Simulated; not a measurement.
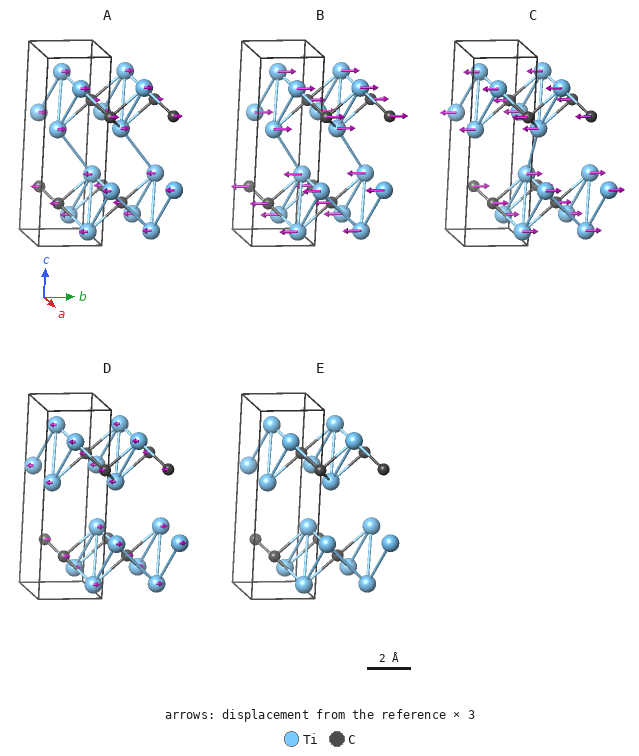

A crystal of Ti2C (R-3m): a normal mode of wave vector (1/2, 1/2, 1/2) of the primitive cell, folded into a doubled cell, (one arbitrary combination within a set of 2 degenerate modes) is frozen in with the cell fixed, the amplitude being the largest displacement of an atom. A ball-and-stick model of the cell of the calculation, repeated 1 × 1 × 1 with one cell outlined, repeated 2 × 2 × 1 with one cell outlined, seen slightly off an axis. Purple arrows: displacements from the reference.

Theory: DFT PBEsol, scalar-relativistic, plane waves, PAW. Settings: plane-wave cutoff 420 eV; k-point mesh 18 × 18 × 18; occupations gaussian; smearing width 0.15 eV; no spin polarisation. Energies (free energies at the smearing named) are counted from the relaxed crystal.

Order these geometries by energy, lowest first.

Lowest first: E (the amplitude 0.00 Å, 0.0 meV/cell), D (the amplitude 0.1125 Å, 36.4 meV/cell), A (the amplitude −0.15 Å, 63.0 meV/cell), C (the amplitude 0.2625 Å, 173.7 meV/cell), B (the amplitude −0.30 Å, 217.6 meV/cell). Over the whole scan: the harmonic wavenumber of the mode is 87 cm⁻¹, a stable vibration. Of the computed points the lowest is at the amplitude 0.00 Å, 0.0 meV/cell. The end points stand at 217.6 meV/cell (−0.30 Å) and 217.6 meV/cell (0.30 Å). The well is symmetric.

Limits of the set-up: without a dispersion correction the spacing of layers or molecules that only dispersion holds together is unreliable.

Time and hardware: 8 of the runs behind this (PBEsol single point; inputs of 6 atoms) needed 40 s to 1.8 min of wall time each (median 85 s), on 2 threads of Arm Neoverse V2 or Intel Xeon at 2.7 GHz. Launch command: `dft run input.yaml --threads 2 --pin off --max-ram 5120MiB --backend cpu --events-out ev --progress --plain --runs-dir out`. The hosts were shared with other jobs. The program was a development build.
